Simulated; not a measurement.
# Hf₅AlSi₆O₂₄ (cell with a defect): what the fields show

```yaml
crystal:
  lattice:
    - [6.58202, 0.00000, 0.00000]
    - [0.00000, 6.58202, 0.00000]
    - [-3.29101, -3.29101, 8.94920]
  atoms:
    - { symbol: Al, position: [0.00000, 0.00000, 0.00000] }
    - { symbol: Hf, position: [0.33319, 0.33319, 0.66638] }
    - { symbol: Hf, position: [0.66681, 0.66681, 0.33362] }
    - { symbol: Hf, position: [0.08242, 0.58242, 0.16484] }
    - { symbol: Hf, position: [0.41758, 0.91758, 0.83516] }
    - { symbol: Hf, position: [0.75000, 0.25000, 0.50000] }
    - { symbol: Si, position: [0.58155, 0.08155, 0.16311] }
    - { symbol: Si, position: [0.91845, 0.41845, 0.83689] }
    - { symbol: Si, position: [0.25000, 0.75000, 0.50000] }
    - { symbol: Si, position: [0.16506, 0.16506, 0.33012] }
    - { symbol: Si, position: [0.50000, 0.50000, 0.00000] }
    - { symbol: Si, position: [0.83494, 0.83494, 0.66988] }
    - { symbol: O, position: [0.43944, 0.25496, 0.87888] }
    - { symbol: O, position: [0.77311, 0.58842, 0.54621] }
    - { symbol: O, position: [0.10623, 0.91928, 0.21245] }
    - { symbol: O, position: [0.71342, 0.02234, 0.04468] }
    - { symbol: O, position: [0.04140, 0.35677, 0.71354] }
    - { symbol: O, position: [0.37544, 0.68981, 0.37962] }
    - { symbol: O, position: [0.33126, 0.02234, 0.04468] }
    - { symbol: O, position: [0.67214, 0.35677, 0.71354] }
    - { symbol: O, position: [0.00418, 0.68981, 0.37962] }
    - { symbol: O, position: [0.10623, 0.29317, 0.21245] }
    - { symbol: O, position: [0.43944, 0.62391, 0.87888] }
    - { symbol: O, position: [0.77311, 0.95779, 0.54621] }
    - { symbol: O, position: [0.37609, 0.56056, 0.12112] }
    - { symbol: O, position: [0.70683, 0.89377, 0.78755] }
    - { symbol: O, position: [0.04221, 0.22689, 0.45379] }
    - { symbol: O, position: [0.64323, 0.32786, 0.28646] }
    - { symbol: O, position: [0.97766, 0.66874, 0.95532] }
    - { symbol: O, position: [0.31019, 0.99582, 0.62038] }
    - { symbol: O, position: [0.64323, 0.95860, 0.28646] }
    - { symbol: O, position: [0.97766, 0.28658, 0.95532] }
    - { symbol: O, position: [0.31019, 0.62456, 0.62038] }
    - { symbol: O, position: [0.41158, 0.22689, 0.45379] }
    - { symbol: O, position: [0.74504, 0.56056, 0.12112] }
    - { symbol: O, position: [0.08072, 0.89377, 0.78755] }
```

Spin-polarised.

The calculation used an electronic-structure code, DFT PBEsol, scalar-relativistic, plane waves, PAW.

The density is the valence pseudo-density of a PAW calculation; it isn't the true density close to the nuclei.

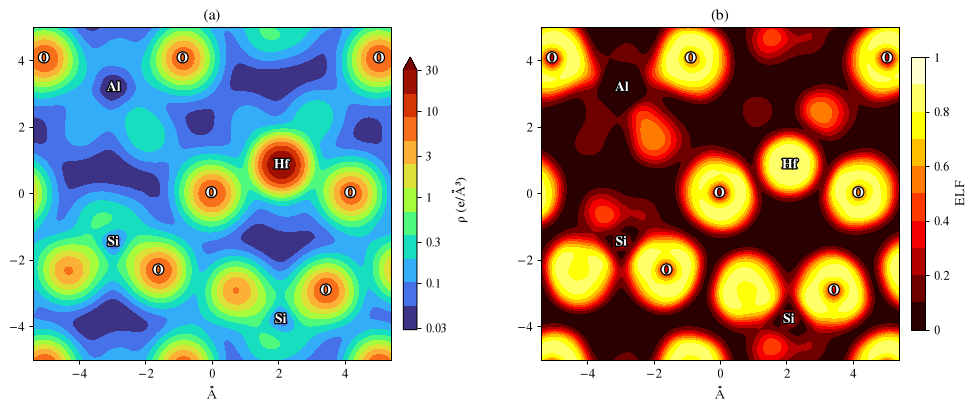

Figure 1. (a) valence charge density (pseudo); (b) ELF on the (110) plane of the calculation cell.

> Read the bonding off the picture.

- The section cuts through Al, Hf, Si and O sites.
- Atoms just off the plane (O, 0.4 Å away) can leave unmarked features too.
- Si–O (1.63 Å): the density is about 1.2 e/Å³ at the midpoint; the ELF peaks at about 0.85 between the atoms.
- Hf–O (2.26 Å): the density is about 0.48 e/Å³ at the midpoint; the ELF peaks at about 0.85 in the valence shell of O, 0.7 Å from its nucleus, and drops to about 0.15 between the two atoms (no localised pair shows between them).
- Al–O (2.26 Å): ρ at the midpoint is about 0.28 e/Å³; the ELF peaks at about 0.85 in the valence shell of O, 0.7 Å from its nucleus, and is about 0.60 at the midpoint.
- Between the atoms the lowest density in this plane is 0.03 e/Å³.
- The features right at Hf lie inside the PAW spheres, where the map follows smoothed inner orbitals and isn't to be read closely.

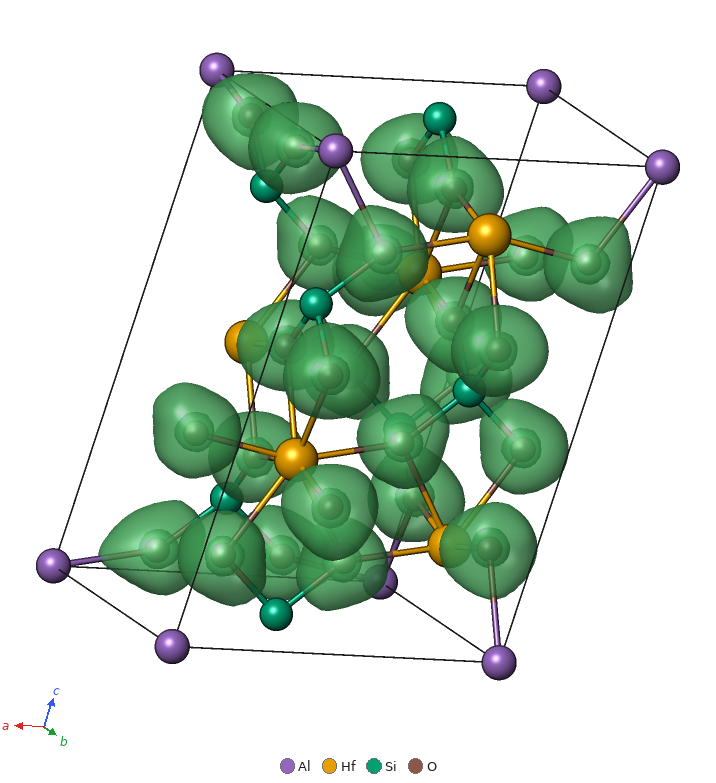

Figure 2. Isosurface of the electron localisation function at 0.7 (green), seen at an oblique angle. Core shells and regions of very low density are left out. Sticks mark near contacts.

> Identify the bonds, lone pairs and shells in this picture.

At this value the surface marks out 24 regions on O in which the atom's valence shell and bonds are merged, counted in one cell of 36 atoms. Any copies at cell faces, edges or corners count once. Profiles from the grid: Si–O (1.62 Å): the ELF peaks at about 0.85 between the atoms. Al–O (2.07 Å): the ELF peaks at about 0.85 in the valence shell of O, 0.7 Å from its nucleus, and is about 0.75 at the midpoint.

> Does the calculation give a band gap?

It has no gap at the Fermi level in this calculation.

Run time: the PBEsol relaxation behind this (36 atoms in its input) needed 49 s of wall time on 8 threads of Arm Neoverse V1, with a peak memory of 2.4 GiB. Launch command: `dft run input.yaml --threads 8 --pin off --max-ram 16384MiB --backend cpu --events-out ev --progress --plain --runs-dir out`. The host was shared, and the program was a development build.
